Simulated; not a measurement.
Zn16Ni (cell with a defect)

The calculation's input:

```
crystal:
  lattice:
    - [0.0, 4.5592968124, -5.1118931393]
    - [3.9484668629, -2.2796484062, -5.1118931393]
    - [-3.9484668629, -2.2796484062, -5.1118931393]
  atoms:
    - { symbol: Ni, position: [0.4722222222, -0.1944444444, 0.4722222222] }
    - { symbol: Zn, position: [0.1388888889, 0.4722222222, 0.1388888889] }
    - { symbol: Zn, position: [0.8055555556, 0.4722222222, 0.4722222222] }
    - { symbol: Zn, position: [0.4722222222, 0.1388888889, 0.1388888889] }
    - { symbol: Zn, position: [0.1388888889, 0.8055555556, 0.8055555556] }
    - { symbol: Zn, position: [0.8055555556, 0.8055555556, 0.1388888889] }
    - { symbol: Zn, position: [0.4722222222, 0.4722222222, 0.8055555556] }
    - { symbol: Zn, position: [0.8055555556, 0.1388888889, 0.8055555556] }
    - { symbol: Zn, position: [0.8611111111, 0.1944444444, 0.1944444444] }
    - { symbol: Zn, position: [0.1944444444, 0.8611111111, 0.1944444444] }
    - { symbol: Zn, position: [0.8611111111, 0.5277777778, 0.8611111111] }
    - { symbol: Zn, position: [0.5277777778, 0.5277777778, 0.1944444444] }
    - { symbol: Zn, position: [0.1944444444, 0.1944444444, 0.8611111111] }
    - { symbol: Zn, position: [0.8611111111, 0.8611111111, 0.5277777778] }
    - { symbol: Zn, position: [0.5277777778, 0.8611111111, 0.8611111111] }
    - { symbol: Zn, position: [0.1944444444, 0.5277777778, 0.5277777778] }
    - { symbol: Zn, position: [0.5277777778, 0.1944444444, 0.5277777778] }
basis:
  ecutwfc: 420
  xc_grid: 2
kpoints:
  mp_grid: { grid: [4, 4, 4], shift: [0.5, 0.5, 0.5] }
hamiltonian:
  xc: pbe
scf:
  occupations: { method: gaussian, width: 0.1 }
output:
  forces: true
  stress: false
  eigenvalues: true
  write_density: true
  write_potential: true
  elf: true
  volumetric_format: npy
relax:
  adjacent_minimum: "off"
  f_tol: 0.02
  max_steps: 60
```

Launched as:

```sh
dft run input.yaml --threads 4 --pin off --max-ram 8192MiB --backend cpu --events-out ev --progress --plain --runs-dir out
```

The fields are those of the relaxed geometry.

Computed without spin polarisation.

Computed with DFT PBE, scalar-relativistic, plane waves, PAW.

What will maps of the valence pseudo-density and electron localisation function show?

Answer. Zn–Ni (2.52 Å): ρ is about 0.3 e/Å³ halfway; the ELF is about 0.30 at the midpoint (no shared electron pair shows on this line).
Zn–Ni (2.67 Å): ρ is about 0.26 e/Å³ halfway, with its minimum of 0.22 e/Å³ about 1.2 Å from Zn; the ELF is about 0.25 at the midpoint (no localised pair shows between them).
Zn–Zn (2.69 Å): the density is about 0.23 e/Å³ at the midpoint; the ELF is about 0.35 at the midpoint.

Does the calculation make it a metal, or give it a gap?

Answer. It has no gap at the Fermi level at this level of theory.

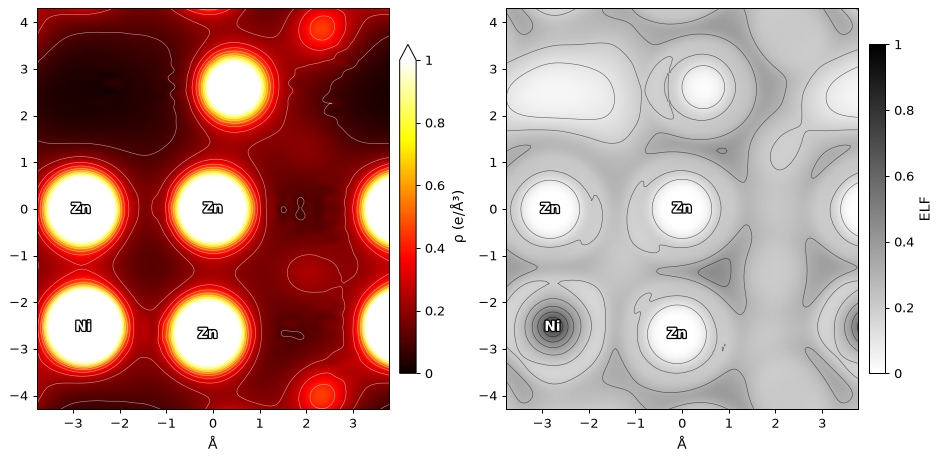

Computed valence pseudo-density and electron localisation function on the (110) plane of the calculation cell, in this order. Atoms just off the plane (Zn, 0.4 Å away) can leave unmarked features too.

In a PAW calculation such maps are meaningful between the atoms, not at the nuclei.

The PBE relaxation behind this (17 atoms in its input) needed 5.7 min on 4 threads of Intel Xeon Platinum 8488C (Sapphire Rapids), with a peak memory of 1.6 GiB. The host was shared with other jobs. The program was a development build.
